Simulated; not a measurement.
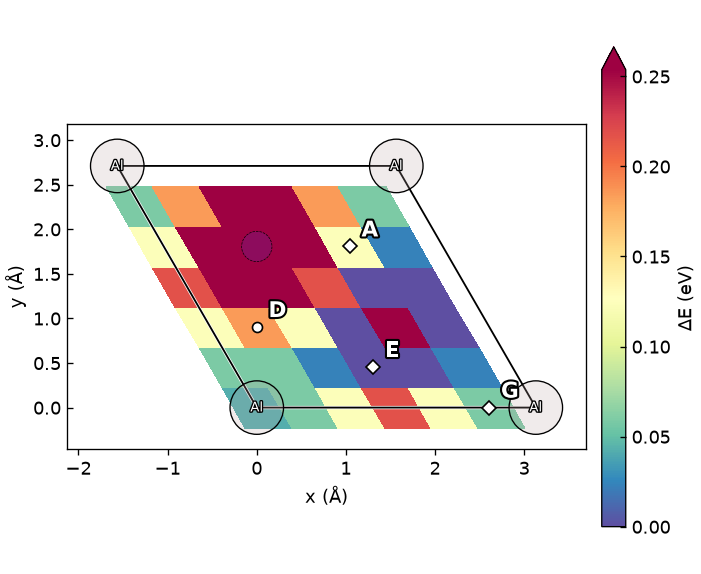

F on an AlN(001) slab cut from the P6_3mc phase, its upper half relaxed before the scan (8 atoms of substrate and one adsorbate in a 1 × 1 cell). F is moved over the surface cell; relaxed at each place: the height of the adsorbate's atoms and the top layer of the substrate; the origin of the map has the adsorbate above Al8. Places are given modulo a cell vector. The map is drawn in real space over the plane of the surface. The grid has 6 × 6 points; 10 points were computed and 26 follow by symmetry. All energies are given in eV relative to the lowest grid point. At some places the adsorbate sinks to or below the level of the top layer. With one adsorbate in each 1 × 1 cell, its nearest image is 3.1 Å away, so neighbouring adsorbates interact. Theory: DFT PBE, scalar-relativistic, plane waves, PAW. Settings: cutoff 420 eV, k-mesh 9×9×1, gaussian smearing 0.05 eV, spin-polarised.

Drawn: one coloured cell a grid point, labelled circles for the atoms of the top layer and small ones for the second layer, the outline of one cell of the plane, one colour for all values above the top of the scale, lettered points.

Question: Is G the lowest point of the computed grid?

Answer: No. G lies 0.059 eV above the lowest grid point, which is at (3/6, 1/6) of the cell vectors [nearest 1 Al at 1.85 Å].

Question: Rank the lettered points by energy, lowest first.

Answer: E (0.000 eV), G (0.059 eV), A (0.124 eV), D (0.185 eV).

PAW datasets: the set soft_1.

A run of the calculation behind this (9 atoms in its input) took 1.8 h of wall time on one thread of Arm Neoverse N1. Command: `dft run input.yaml --threads 1 --pin off --max-ram 3072MiB --backend cpu --events-out ev --progress --plain --runs-dir out`. The host was shared, so the time is rough. The program was a development build.
